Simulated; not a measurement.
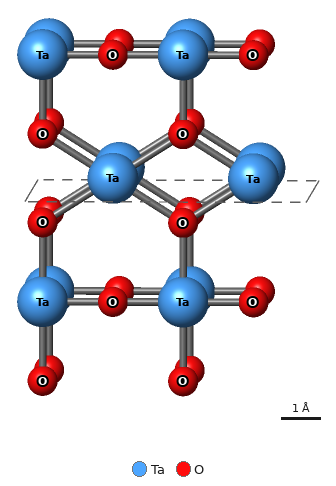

A crystal of Ta2O5 (Pmmm): the crystal is pulled apart rigidly along the normal of the (0 0 1) plane of the conventional cell, at a cut between a plane of O below and one of O/Ta above, 1.16 Å apart. One cut stands in each cell, which starts 12.9 Å high; nothing is relaxed, and the dashed outline marks the cut. The picture shows the perfect crystal around the cut (dashed). Style: ball-and-stick. Shown: the layers on both sides of the cut, from the side, nearly along the cut plane.

The calculation used DFT r2SCAN, scalar-relativistic, plane waves, PAW. Set-up: plane-wave cutoff 500 eV; k-point mesh 7 × 7 × 2; occupations gaussian; smearing width 0.05 eV; no spin polarisation. Energies (free energies at the smearing named) are counted from the relaxed crystal.

```
CELL_PARAMETERS angstrom
-3.66565 0.00000 0.00000
0.00000 -3.85735 0.00000
0.00000 0.00000 12.91238
ATOMIC_POSITIONS crystal
Ta 0.50000 0.00000 0.25000
Ta 0.50000 0.00000 0.75000
Ta 0.00000 0.00000 0.00000
Ta 0.00000 0.00000 0.50000
O 0.50000 0.50000 0.25000
O 0.50000 0.50000 0.75000
O 0.00000 0.00000 0.33983
O 0.00000 0.00000 0.83983
O 0.00000 0.50000 0.00000
O 0.00000 0.50000 0.50000
O 0.50000 0.00000 0.00000
O 0.50000 0.00000 0.50000
O 0.00000 0.00000 0.16017
O 0.00000 0.00000 0.66017
```

**What energies does the calculation give (the opening: −0.30, −0.15, 0.00, 0.25, 0.50, 0.75, 1.00, 1.50, 2.00, 3.00, 4.50, 6.00 Å)?**

| opening (Å) | ΔE per area (J/m²) |
| --- | --- |
| −0.30 | 0.7 |
| −0.15 | 0.2 |
| 0.00 | 0.0 |
| 0.25 | 0.4 |
| 0.50 | 1.3 |
| 0.75 | 2.5 |
| 1.00 | 3.8 |
| 1.50 | 6.0 |
| 2.00 | 7.5 |
| 3.00 | 8.7 |
| 4.50 | 9.0 |
| 6.00 | 9.1 |

At the widest opening, 6.00 Å, the energy has risen by 9.1 J/m², where the curve has levelled off: this is the ideal work of separation, the sum of the two unrelaxed surface energies of a slab 12.9 Å thick. The steepest rise lies between 0.75 Å and 1.00 Å, with a mean traction of about 51 GPa. Pressing the cut together by 0.30 Å costs 0.7 J/m². The band gap on the mesh, 0.79 eV in the reference, closes at 0.50 Å, 0.75 Å, 1.00 Å, 1.50 Å, 2.00 Å, 3.00 Å, 4.50 Å, 6.00 Å.

As a plot:

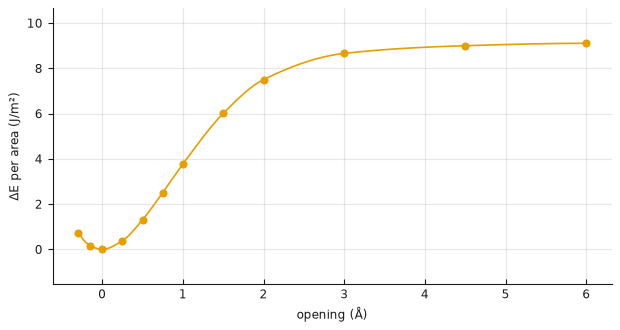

Run times: 12 of the runs behind this (r2SCAN single point; inputs of 14 atoms) took 19 to 95 s of wall time each (median 37 s), on 2 threads of virtual AMD Turin (Zen 5). Launch command: `dft run input.yaml --threads 2 --pin off --max-ram 5120MiB --backend cpu --events-out ev --progress --plain --runs-dir out`. The hosts were shared with other jobs. The program was a development build.
